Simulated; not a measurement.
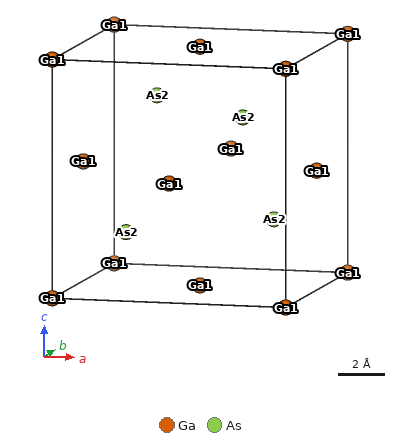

The structure as given in the input (ball-and-stick view of the cell 4 times as large as that of the calculation, set on its symmetry axes, seen slightly off an axis; atoms are numbered from 1 in the order of the input).

# Run report: GaAs, single-point calculation

- system: GaAs (F-43m, 2 atoms in the cell)
- method: DFT, LDA, plane waves, PAW, no spin polarisation

The structure derives from a Materials Project entry. Some settings of this run were made unusual or wrong on purpose. Figures and captions count atoms from 1; the log counts them from 0 in places.

Input
```yaml
crystal:
  lattice:
    - [0.0, 5.2944282, 5.2944282]
    - [5.2944282, 0.0, 5.2944282]
    - [5.2944282, 5.2944282, 0.0]
  atoms:
    - { symbol: Ga, position: [0.0, 0.0, 0.0] }
    - { symbol: As, position: [0.75, 0.75, 0.75] }
basis:
  ecutwfc: 420
kpoints:
  mp_grid: { grid: [12, 12, 12] }
hamiltonian:
  xc: lda
scf:
  occupations: { method: gaussian, width: 0.02 }
  max_iter: 50
output:
  forces: true
  eigenvalues: true
  stress: true
```

Launch command:
```bash
dft run input.yaml --threads 4 --pin off --max-ram 8192MiB --backend cpu --events-out ev --progress --plain --runs-dir out
```

The program's output
```
Engine: dft, x86_64-unknown-linux-gnu
Pseudopotentials: kind: paw
Pseudopotential: Ga, paw, valence charge 13, recommended cutoff 420 eV (normal), Ga.paw
Pseudopotential: As, paw, valence charge 15, recommended cutoff 420 eV (normal), As.paw
Functional definition: SPW92
  exchange = slater_x
  correlation = pw_c
Crystal: 2 atoms, lattice volume = 296.816 Å³
Basis set: ecut = 420 eV, 5817 PW (Γ)
Bands: 18, of which v1, the nominal top of the filled ones, is band 14 counted from 1 (13 counted from 0)
Symmetry: 24 space group operations
Space group: F-43m (ITA 216), of the structure as read, at distance tolerance 6.7e-5 Å
k-points: 72 of 1728 (time reversal used)
Non-local potential: Ga, projectors of the file, l = 0: 2, l = 1: 2, l = 2: 3, l = 3: 1
Non-local potential: As, projectors of the file, l = 0: 2, l = 1: 2, l = 2: 3, l = 3: 1
PAW form: soft (Blöchl's): semilocal exchange-correlation on the pseudo side does not see the compensation charge
PAW frozen core: Ga, regenerated for the run's functional, and the local potential with it (the file was generated under x = pbe(κ = 0.804, μ = 0.2195149727645171), c = pbe(β = 0.06672455060314922))
PAW frozen core: As, regenerated for the run's functional, and the local potential with it (the file was generated under x = pbe(κ = 0.804, μ = 0.2195149727645171), c = pbe(β = 0.06672455060314922))
PAW one-centre angular grid: Ga, 590 points (default); XC on 64 Gauss nodes
PAW one-centre angular grid: As, 590 points (default); XC on 64 Gauss nodes
Initial density: superposition of atomic densities (neutral atoms: chi_scale 0, normalization atom), corrected by the library's trained network
Initial wavefunctions: pseudopotential atomic-orbital guess
Functional: x = slater, c = lda
SCF iter   1: F=—  HF=-8474.064393 eV  |F-HF|=—  |Δ(HF+E_count)|=         —  Δρ=5.59e-3  dr2=5.18e-1  ethr=1.77e-3  ⟨swp⟩=7.2  Hψ=6368  notcnv=0
preconditioner: auto → LDOS  [metal: Δε(μ)=0.002 eV  Ē_g=3.079 eV  σ=0.020 eV  W_gap=0.07  n_scr=26 (ndim 8)  ℏωp=5.3 eV  f_vac=0.555  D(μ)=19.25/eV (n_scr^D=180)  β→1.0]
SCF iter   2: F=—  HF=-8473.964666 eV  |F-HF|=—  |Δ(HF+E_count)|=   9.97e-2  Δρ=2.90e-3  dr2=6.41e-2  ethr=1.77e-3  ⟨swp⟩=3.0  Hψ=2440  notcnv=0
SCF iter   3: F=—  HF=-8473.990858 eV  |F-HF|=—  |Δ(HF+E_count)|=   2.62e-2  Δρ=3.61e-3  dr2=5.54e-2  ethr=2.29e-4  ⟨swp⟩=3.0  Hψ=2426  notcnv=0
SCF iter   4: F=—  HF=-8473.963040 eV  |F-HF|=—  |Δ(HF+E_count)|=   2.78e-2  Δρ=7.94e-4  dr2=4.42e-3  ethr=1.98e-4  ⟨swp⟩=3.0  Hψ=2444  notcnv=0
SCF iter   5: F=—  HF=-8473.964115 eV  |F-HF|=—  |Δ(HF+E_count)|=   1.08e-3  Δρ=2.32e-4  dr2=5.99e-4  ethr=1.58e-5  ⟨swp⟩=2.0  Hψ=2760  notcnv=0
SCF iter   6: F=—  HF=-8473.964098 eV  |F-HF|=—  |Δ(HF+E_count)|=   1.72e-5  Δρ=8.37e-5  dr2=1.04e-4  ethr=2.14e-6  ⟨swp⟩=2.1  Hψ=1642  notcnv=0
SCF iter   7: F=—  HF=-8473.964083 eV  |F-HF|=—  |Δ(HF+E_count)|=   1.46e-5  Δρ=2.87e-5  dr2=6.91e-6  ethr=3.71e-7  ⟨swp⟩=2.0  Hψ=1672  notcnv=0
SCF iter   8: F=—  HF=-8473.964076 eV  |F-HF|=—  |Δ(HF+E_count)|=   7.47e-6  Δρ=1.19e-5  dr2=1.79e-6  ethr=2.47e-8  ⟨swp⟩=2.0  Hψ=2304  notcnv=0
SCF iter   9: F=-8473.964076 eV  HF=-8473.964076 eV  |F-HF|=3.72e-9  |Δ(HF+E_count)|=   7.22e-8  Δρ=2.18e-6  dr2=5.15e-8  ethr=3.57e-10  ⟨swp⟩=3.7  Hψ=4298  notcnv=0
SCF 1 converged in 9 iterations: F = -8473.964076 eV  dr2 = 5.15e-8
  greatest PAW one-centre occupation: 0.999 electrons in one spin orbital (limit 2), on the As atom at site 1 (counted from 0), in its partial waves of l = 2
```

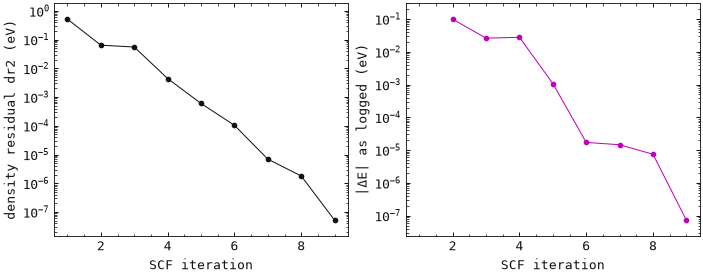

Convergence of the self-consistent field: density residual dr2 and size of the energy change against the SCF iteration. The residual falls at every step.

```
SCF converged after 9 iterations
Free energy (F): -8473.964076 eV
Harris-Foulkes:  -8473.964076 eV  (|F-HF|=3.72e-9)
Internal energy: -8473.961272 eV  (E = F + TS)
E sigma→0 (E₀):  -8473.962674 eV
Entropy (-TS):   -0.002804 eV (-1.402 meV/atom)
Fermi energy:    -2.592783 eV
--- Per-component energies (eV) ---
  E_band       = -616.405037
  E_kinetic    = 209.495847
  E_local      = -6126.084333  (includes V_loc(G=0)·N_el)
  E_nonlocal   = -244.744016
  E_hartree    = 2922.613798
  E_xc         = -139.970054
  E_vxc        = -127.439704  (∫ρ·V_xc dr)
  E_paw        = -3658.146445  (= ΣΔE_a)
  E_vpaw       = -172.847436  (= ΣTr[D̂ρ^β])
  E_aug_tail   = -0.000115  (compensation charges beyond the density's cutoff)
  E_ewald      = -1440.929663
  E_core_change = 3.803710  (= ΣΔE_core)
  E_smearing   = -0.002804  (= −TS)
  E_closure    = -0.000000  (closes the sum)
  Σ components = -8473.964076   (vs F -8473.964076, Δ=0.00e0)
--- Forces (eV/Å), atoms counted from 1 ---
  atom   1  Ga     0.00000000    -0.00000000    -0.00000000
  atom   2  As    -0.00000000     0.00000000     0.00000000
  max |Σ_I F_I| component: 1.85e-17 eV/Å
--- Stress (GPa, compression-positive) ---
       -1.244843       0.000000      -0.000000
        0.000000      -1.244843       0.000000
        0.000000       0.000000      -1.244843
  P = ⅓ Tr σ = -1.2448 GPa (-12.448 kbar)
--- Band table (eV; the first three rows and the last of 72) ---
  k-point 0: bands = ["-37.7514", "-37.7514", "-37.7513", "-37.7513", "-37.7513", "-18.8490", "-18.8490", "-18.8485", "-18.8485", "-18.8485", "-11.6424", "-8.1755", "-2.5670", "-2.5670", "-2.5670", "-1.2554", "-1.2554", "-1.2554"]
  k-point 1: bands = ["-37.7514", "-37.7514", "-37.7513", "-37.7513", "-37.7513", "-18.8490", "-18.8490", "-18.8485", "-18.8485", "-18.8485", "-11.6422", "-8.1761", "-2.5726", "-2.5718", "-2.5718", "-1.2656", "-1.2482", "-1.2482"]
  k-point 2: bands = ["-37.7514", "-37.7514", "-37.7513", "-37.7513", "-37.7513", "-18.8490", "-18.8490", "-18.8485", "-18.8485", "-18.8485", "-11.6415", "-8.1778", "-2.5895", "-2.5849", "-2.5849", "-1.2857", "-1.2288", "-1.2288"]
  k-point 71: bands = ["-37.7514", "-37.7514", "-37.7513", "-37.7513", "-37.7513", "-18.8490", "-18.8490", "-18.8485", "-18.8485", "-18.8485", "-11.6373", "-8.1878", "-2.7541", "-2.7361", "-2.4845", "-1.4416", "-1.1004", "-1.0244"]
```

What the run reported

| quantity | value |
| --- | --- |
| outcome | converged |
| space group (tolerance 0.01 Å) | F-43m (216) |
| electrons treated | 28 |
| free energy | −8473.9641 eV |
| Fermi energy | −2.593 eV |
| gap on the k-point mesh | none (metallic) |
| pressure | −1.24 GPa |
| largest force (length of the vector) | under 0.001 eV/Å |
| hardware | 4 threads of Intel Xeon @ 2.70GHz, 189 GiB of memory available, shared host |
| wall time | 11 s (CPU time 40 s) |
| peak memory | 0.74 GiB |

This input holds a deliberate fault: a lattice typed in bohr (`crystal.lattice`). Numbers in bohr are read as ångström, so the cell is 1.89 times too large and the atoms hardly bond. The program still converged; that alone doesn't make its numbers results for the intended system.
